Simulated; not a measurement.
# Two runs on BaF$_{2}$

System: BaF$_{2}$ (Fm-3m, 3 atoms in the cell).
Method of run A: DFT, r2SCAN, plane waves, PAW, no spin polarisation.

The structure derives from an entry of the Crystallography Open Database. The geometry comes from this level: r2SCAN (a point of a series of strains). Text and figures count atoms from 1; the logs count them from 0 in places.

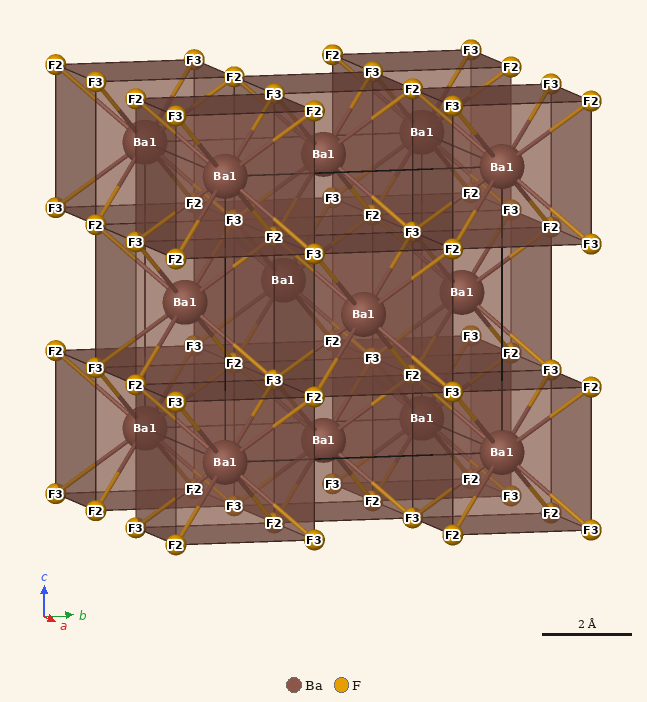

The structure (polyhedral view of the cell 4 times as large as that of the calculation, set on its symmetry axes, seen slightly off an axis; polyhedra are completed across the faces of the cell; atoms are numbered from 1 in the order of the input).

Input, run A:
```yaml
crystal:
  lattice:
    - [0.0, 3.2476832775, 3.2476832775]
    - [3.2476832775, 0.0, 3.2476832775]
    - [3.2476832775, 3.2476832775, 0.0]
  atoms:
    - { symbol: Ba, position: [0.0, 0.0, 0.0] }
    - { symbol: F, position: [0.25, 0.25, 0.25] }
    - { symbol: F, position: [0.75, 0.75, 0.75] }
kpoints:
  mp_grid: { grid: [8, 8, 8] }
  band_path:
    path:
      - [0.0, 0.0, 0.0]
      - [0.5, 0.0, 0.5]
      - [0.625, 0.25, 0.625]
      - [0.375, 0.375, 0.75]
      - [0.5, 0.5, 0.5]
      - [0.5, 0.25, 0.75]
      - [0.0, 0.208333, -0.208333]
    npoints: 1
hamiltonian:
  xc: r2scan
scf:
  occupations: { method: fixed }
  n_extra_bands: 4
output:
  forces: true
  stress: true
  eigenvalues: true
```

Command:
```bash
dft run input.yaml --threads 4 --pin off --max-ram 5529MiB --backend cpu --events-out ev --progress --plain --runs-dir out
```

Hardware: 4 threads of Arm Neoverse V1, 24 GiB of memory available, shared host.

Output, shortened to warnings, some set-up lines, iterations and results (run A):
```
Basis set: ecut = 500 eV, 1807 PW (Γ), exchange–correlation on 144×144×144 points (64 copies of the dense FFT grid, shifted against one another)
Symmetry: 48 space group operations
k-points: 29 of 512
Initial density: superposition of atomic densities (neutral atoms: chi_scale 0, normalization atom), corrected by the library's trained network
[...]
SCF iter   1: F=—  HF=-7590.446591 eV  |F-HF|=—  |Δ(HF+E_count)|=         —  Δρ=9.03e-3  dr2=6.26e-2  dr2_τ=5.50e-2  ethr=1.77e-3  ⟨swp⟩=5.1  Hψ=2457  notcnv=0  defer=40
SCF iter   2: F=—  HF=-7590.524195 eV  |F-HF|=—  |Δ(HF+E_count)|=   7.76e-2  Δρ=7.14e-3  dr2=1.42e-2  dr2_τ=2.95e-3  ethr=2.61e-4  ⟨swp⟩=3.0  Hψ=1176  notcnv=0  defer=49
SCF iter   3: F=—  HF=-7590.520605 eV  |F-HF|=—  |Δ(HF+E_count)|=   3.59e-3  Δρ=1.59e-3  dr2=8.34e-4  dr2_τ=1.65e-4  ethr=5.93e-5  ⟨swp⟩=2.6  Hψ=798  notcnv=0  defer=52
SCF iter   4: F=—  HF=-7590.520438 eV  |F-HF|=—  |Δ(HF+E_count)|=   1.67e-4  Δρ=3.04e-4  dr2=2.22e-5  dr2_τ=4.71e-6  ethr=3.47e-6  ⟨swp⟩=2.9  Hψ=836  notcnv=0  defer=53
SCF iter   5: F=—  HF=-7590.520446 eV  |F-HF|=—  |Δ(HF+E_count)|=   7.91e-6  Δρ=1.85e-5  dr2=1.32e-7  dr2_τ=3.54e-8  ethr=9.25e-8  ⟨swp⟩=2.4  Hψ=824  notcnv=0  defer=52
SCF iter   6: F=-7590.520447 eV  HF=-7590.520447 eV  |F-HF|=3.57e-9  |Δ(HF+E_count)|=   5.54e-7  Δρ=4.50e-6  dr2=8.21e-9  dr2_τ=8.25e-10  ethr=4.17e-10  ⟨swp⟩=7.6  Hψ=3081  …
SCF 1 converged in 6 iterations: F = -7590.520447 eV  dr2 = 8.21e-9
NSCF: frozen V_eff on 7 k-points
SCF converged after 6 iterations
Free energy (F): -7590.520447 eV
Harris-Foulkes:  -7590.520447 eV  (|F-HF|=3.57e-9)
Internal energy: -7590.520447 eV  (E = F + TS)
E sigma→0 (E₀):  -7590.520447 eV
Fermi energy:    1.456028 eV
--- Per-component energies (eV) ---
  E_band       = -149.975016
  E_kinetic    = 582.803412
  E_local      = -1650.577328  (includes V_loc(G=0)·N_el)
  E_nonlocal   = 200.431401
  E_hartree    = 623.699609
  E_xc         = -316.657406
  E_vxc        = -382.158435  (∫ρ·V_xc dr)
  E_paw        = -5656.700188  (= ΣΔE_a)
  E_vpaw       = -172.955945  (= ΣTr[D̂ρ^β])
  E_aug_tail   = 0.002011  (compensation charges beyond the density's cutoff)
  E_vtau       = 25.083868  (kinetic-family band-sum trace: ∫τ·v_τ [+ j·A + Jᵃ·Aᵃ] dr)
  E_ewald      = -1373.529590
  E_core_change = 0.007633  (= ΣΔE_core)
  E_smearing   = -0.000000  (= −TS)
  E_closure    = 0.000000  (closes the sum)
  Σ components = -7590.520447   (vs F -7590.520447, Δ=0.00e0)
--- Forces (eV/Å), atoms counted from 1 ---
  atom   1  Ba    -0.00000000     0.00000000     0.00000000
  atom   2  F      0.00000000     0.00000000    -0.00000000
  atom   3  F      0.00000000    -0.00000000    -0.00000000
  max |Σ_I F_I| component: 2.08e-17 eV/Å
--- Stress (GPa, compression-positive) ---
       -6.200963      -0.000000      -0.000000
       -0.000000      -6.200963      -0.000000
       -0.000000       0.000000      -6.200963
  P = ⅓ Tr σ = -6.2010 GPa (-62.010 kbar)
```

For run B the input was changed thus:
```diff
-  xc: r2scan
+  xc: pbe
-  occupations: { method: fixed }
+  occupations: { method: fermi_dirac, width: 0.02 }
+  write_density: true
+  write_potential: true
+  elf: true
+  volumetric_format: npy
```

Predict how the results change.

The total energies belong to different methods, so their difference says nothing on which is more stable or more accurate. The gap on the mesh goes from 6.81 to 6.21 eV. The pressure goes from −6.20 to −4.79 GPa. The functional changes from r2SCAN to PBE. The SCF takes 7 iterations against 6. The default cutoff goes from 500 to 420 eV with the change. The plane waves at Γ go from 1807 to 1363.

Output, shortened to warnings, some set-up lines, iterations and results (run B):
```
Basis set: ecut = 420 eV, 1363 PW (Γ), exchange–correlation on 64×64×64 points (8 copies of the dense FFT grid, shifted against one another)
Symmetry: 48 space group operations
k-points: 29 of 512
Initial density: superposition of atomic densities (neutral atoms: chi_scale 0, normalization atom), corrected by the library's trained network
[...]
SCF iter   1: F=—  HF=-7572.281938 eV  |F-HF|=—  |Δ(HF+E_count)|=         —  Δρ=1.08e-3  dr2=9.01e-4  ethr=1.77e-3  ⟨swp⟩=8.6  Hψ=3357  notcnv=0
SCF iter   2: F=—  HF=-7572.283017 eV  |F-HF|=—  |Δ(HF+E_count)|=   1.08e-3  Δρ=1.60e-3  dr2=1.16e-3  ethr=3.75e-6  ⟨swp⟩=2.5  Hψ=1151  notcnv=0
SCF iter   3: F=—  HF=-7572.282813 eV  |F-HF|=—  |Δ(HF+E_count)|=   2.04e-4  Δρ=3.30e-4  dr2=6.02e-5  ethr=3.75e-6  ⟨swp⟩=2.0  Hψ=702  notcnv=0
SCF iter   4: F=—  HF=-7572.282909 eV  |F-HF|=—  |Δ(HF+E_count)|=   9.61e-5  Δρ=2.17e-4  dr2=2.95e-5  ethr=2.51e-7  ⟨swp⟩=2.0  Hψ=864  notcnv=0
SCF iter   5: F=—  HF=-7572.282903 eV  |F-HF|=—  |Δ(HF+E_count)|=   6.18e-6  Δρ=9.67e-5  dr2=5.71e-6  ethr=1.23e-7  ⟨swp⟩=2.1  Hψ=590  notcnv=0
SCF iter   6: F=—  HF=-7572.282902 eV  |F-HF|=—  |Δ(HF+E_count)|=   1.25e-6  Δρ=3.94e-5  dr2=9.92e-7  ethr=2.38e-8  ⟨swp⟩=2.3  Hψ=586  notcnv=0
SCF iter   7: F=-7572.282902 eV  HF=-7572.282902 eV  |F-HF|=2.20e-8  |Δ(HF+E_count)|=   2.66e-7  Δρ=6.19e-6  dr2=2.46e-8  ethr=4.17e-10  ⟨swp⟩=7.4  Hψ=3293  notcnv=0
SCF 1 converged in 7 iterations: F = -7572.282902 eV  dr2 = 2.46e-8
NSCF: frozen V_eff on 7 k-points
SCF converged after 7 iterations
Free energy (F): -7572.282902 eV
Harris-Foulkes:  -7572.282902 eV  (|F-HF|=2.20e-8)
Internal energy: -7572.282902 eV  (E = F + TS)
E sigma→0 (E₀):  -7572.282902 eV
Fermi energy:    5.112368 eV
--- Per-component energies (eV) ---
  E_band       = -131.713241
  E_kinetic    = 579.712689
  E_local      = -1647.105338  (includes V_loc(G=0)·N_el)
  E_nonlocal   = 202.971638
  E_hartree    = 620.603993
  E_xc         = -328.869274
  E_vxc        = -341.486846  (∫ρ·V_xc dr)
  E_paw        = -5626.071140  (= ΣΔE_a)
  E_vpaw       = -167.011079  (= ΣTr[D̂ρ^β])
  E_aug_tail   = 0.004120  (compensation charges beyond the density's cutoff)
  E_ewald      = -1373.529590
  E_smearing   = -0.000000  (= −TS)
  E_closure    = -0.000000  (closes the sum)
  Σ components = -7572.282902   (vs F -7572.282902, Δ=0.00e0)
--- Forces (eV/Å), atoms counted from 1 ---
  atom   1  Ba    -0.00000000     0.00000000     0.00000000
  atom   2  F     -0.00000000    -0.00000000     0.00000000
  atom   3  F     -0.00000000     0.00000000     0.00000000
  max |Σ_I F_I| component: 1.39e-17 eV/Å
--- Stress (GPa, compression-positive) ---
       -4.793888       0.000000      -0.000000
        0.000000      -4.793888      -0.000000
        0.000000       0.000000      -4.793888
  P = ⅓ Tr σ = -4.7939 GPa (-47.939 kbar)
```

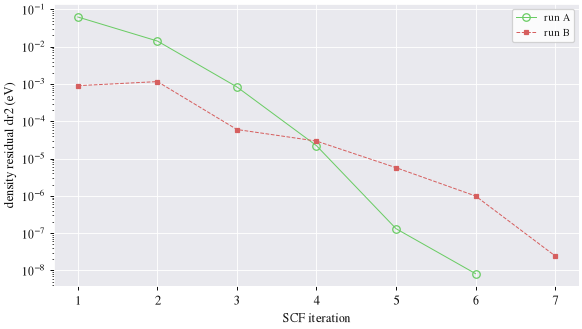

Convergence of the two runs: density residual dr2 against the SCF iteration. Run A takes 6 iterations in all, and run B takes 7.

The two runs side by side:

```tsv
quantity	run A	run B
outcome	converged	converged
free energy per atom (eV)	−2530.1735	−2524.0943
gap on the mesh (eV)	6.81	6.21
pressure (GPa)	−6.20	−4.79
largest force (eV/Å)	0.000	0.000
SCF iterations	6	7
irreducible k-points	29	29
plane waves at Γ	1807	1363
wall time (shared host)	2 s	1 s
```

For run A: The cell is under a tension of 6.2 GPa at this level, so it is not at its volume of zero pressure.
